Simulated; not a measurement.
**Nudged elastic band, with input and output: Si (part 3 of 3)**

Si (defect cell, 15 atoms in the cell); DFT PBE, scalar-relativistic, plane waves, PAW, no spin polarisation; cutoff 420 eV, 4×4×4 k-mesh, Gaussian smearing of 0.05 eV. The structure derives from a Materials Project entry. It belongs to a series of runs on one base structure; here: band between the two ends.

Geometry of the input (Å; fractional positions):
```
0.0000  0.0000  7.7221
0.0000  -6.6915  3.8610
6.6915  0.0000  3.8610
Si 0.5000  0.8534  0.1466
Si 0.2550  0.3288  0.6712
Si 0.7450  0.3288  0.6712
Si 0.3381  0.6459  0.3541
Si 0.6619  0.6459  0.3541
Si 0.5000  0.1832  0.8168
Si 1.0000  0.1968  0.8032
Si 0.9240  0.3042  0.3142
Si 0.4577  0.3042  0.3142
Si 0.1399  0.8514  0.8688
Si 0.6890  0.8276  0.7944
Si 0.5423  0.6858  0.6958
Si 0.0760  0.6858  0.6958
Si 0.8601  0.1312  0.1486
Si 0.3110  0.2056  0.1724
```

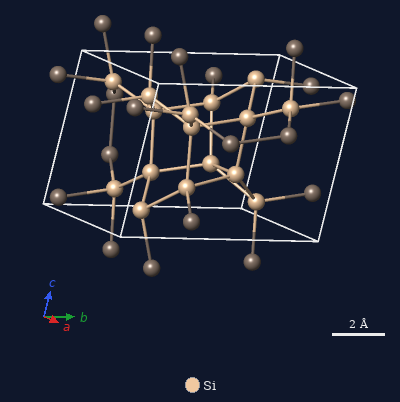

**Figure 1.** The structure as given in the input (ball-and-stick view of the cell of the calculation, seen slightly off an axis; neighbours outside the cell are drawn fainter).

The last band as extended XYZ, continued:
```
15
Lattice="0.0000 0.0000 7.7221 0.0000 -6.6915 3.8610 6.6915 0.0000 3.8610" Properties=species:S:1:pos:R:3:forces:R:3 image=3 energy=-9532.65196
Si    1.1867   -5.5048    7.6329    0.0004   0.0004  -0.0238
Si    4.5812   -2.1103    5.7615   -0.0029  -0.0029   0.0070
Si    4.5493   -2.1422    9.6349    0.0206   0.0206  -0.0113
Si    2.1961   -4.4955    5.7518    0.0008   0.0008  -0.0087
Si    1.2181   -5.4734   11.5532   -0.0264  -0.0264   0.0728
Si    5.5219   -1.1697    7.7084    0.0079   0.0079  -0.0088
Si    5.5347   -1.1568   11.5490   -0.0029  -0.0029   0.0005
Si    2.1880   -2.2441    9.6233    0.0119  -0.0079  -0.0016
Si    2.1836   -2.1062    5.7644   -0.0007  -0.0010  -0.0063
Si    5.4946   -5.4568    7.7231    0.0041   0.0005  -0.0204
Si    5.4759   -5.4686   11.5243   -0.0028  -0.0016   0.0145
Si    4.4474   -4.5035    9.6233   -0.0079   0.0119  -0.0016
Si    4.5853   -4.5079    5.7644   -0.0010  -0.0007  -0.0063
Si    1.2348   -1.1970    7.7231    0.0005   0.0041  -0.0204
Si    1.2230   -1.2156    3.8022   -0.0016  -0.0028   0.0145
15
Lattice="0.0000 0.0000 7.7221 0.0000 -6.6915 3.8610 6.6915 0.0000 3.8610" Properties=species:S:1:pos:R:3:forces:R:3 image=4 energy=-9533.06240
Si    0.9760   -5.7155    7.0421    0.0035   0.0035  -0.0007
Si    4.5714   -2.1201    5.7915    0.0039   0.0039   0.0000
Si    4.6630   -2.0286    9.6526    0.0026   0.0026   0.0000
Si    2.3649   -4.3266    5.7915   -0.0031  -0.0031   0.0000
Si    0.9760   -5.7155   12.2630    0.0035   0.0035   0.0007
Si    5.5462   -1.1454    7.6838   -0.0037  -0.0037   0.0037
Si    5.5462   -1.1454   11.6214   -0.0037  -0.0037  -0.0037
Si    2.3513   -2.4676    9.6526   -0.0008   0.0043   0.0000
Si    2.1922   -1.9698    5.7915    0.0011   0.0034   0.0000
Si    5.3810   -5.4481    7.8521   -0.0050  -0.0005   0.0008
Si    5.3810   -5.4481   11.4530   -0.0050  -0.0005  -0.0008
Si    4.2240   -4.3402    9.6526    0.0043  -0.0008   0.0000
Si    4.7217   -4.4994    5.7915    0.0034   0.0011   0.0000
Si    1.2435   -1.3105    7.8521   -0.0005  -0.0050   0.0008
Si    1.2435   -1.3105    3.7309   -0.0005  -0.0050  -0.0008
```

Results in brief:

- outcome: converged
- highest image above the start: 1.168 eV
- highest image above the end: 1.168 eV
- electrons treated: 60
- wall time: 3.7 min (CPU time 11 min)
- peak memory: 2.1 GiB

Remarks:

The order of the saddle point was not checked.

Hardware: 4 threads of AMD EPYC 7R43 (Zen 3). The host was shared with other jobs. The program was a development build.
